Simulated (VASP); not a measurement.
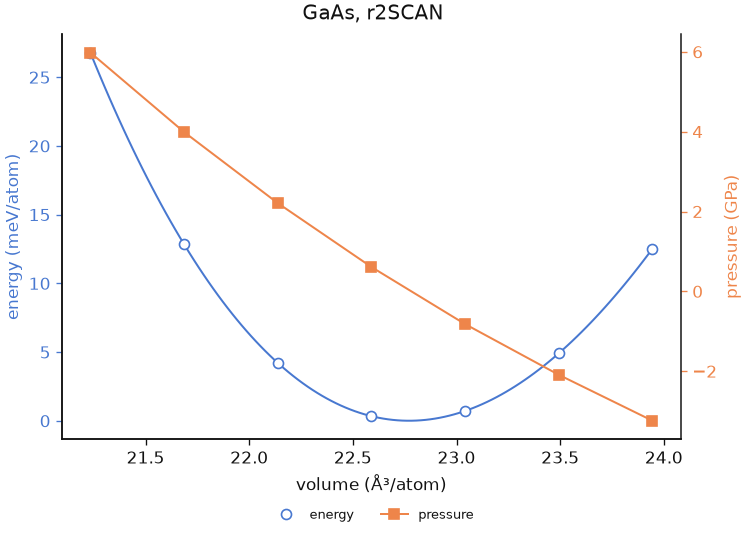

Method: plane-wave DFT, no spin polarisation; energies at scaled volumes of the given cell, shape and fractions fixed, counted from the fit's minimum, third-order Birch-Murnaghan fit (VASP 6.6.1). Level: r2SCAN.

- k mesh: 8×8×8
- occupations: Fermi–Dirac
- smearing width: 0.05 eV
- potentials: VASP PAW PBE potentials, recommended
- wave cutoff: 520 eV

Cell as given: a = 3.998 Å, b = 3.998 Å, c = 3.998 Å, α = 60.00°, β = 60.00°, γ = 60.00°; 2 atoms.

Caption: Energy and pressure against volume for GaAs, space group F-43m (No. 216).

A third-order Birch–Murnaghan fit gives V0 = 22.77 Å³/atom, B0 = 72.7 GPa and B′ = 4.5. The energy is 26.79 meV/atom at volume 21.23 Å³/atom and 12.51 meV/atom at 23.95 Å³/atom; the lowest computed point is at volume 22.59 Å³/atom (0.33 meV/atom). The pressure falls from 5.98 GPa at volume 21.23 Å³/atom to −3.24 GPa at 23.95 Å³/atom, and changes sign near 22.78 Å³/atom.

Time and hardware: 8 timed runs behind this (inputs of 2 atoms) needed 90 s to 12 min of wall time each (median 1.7 min), on one MPI rank of Intel Xeon Platinum 8259CL (Skylake/Cascade Lake). The hosts were shared, so the times are rough.
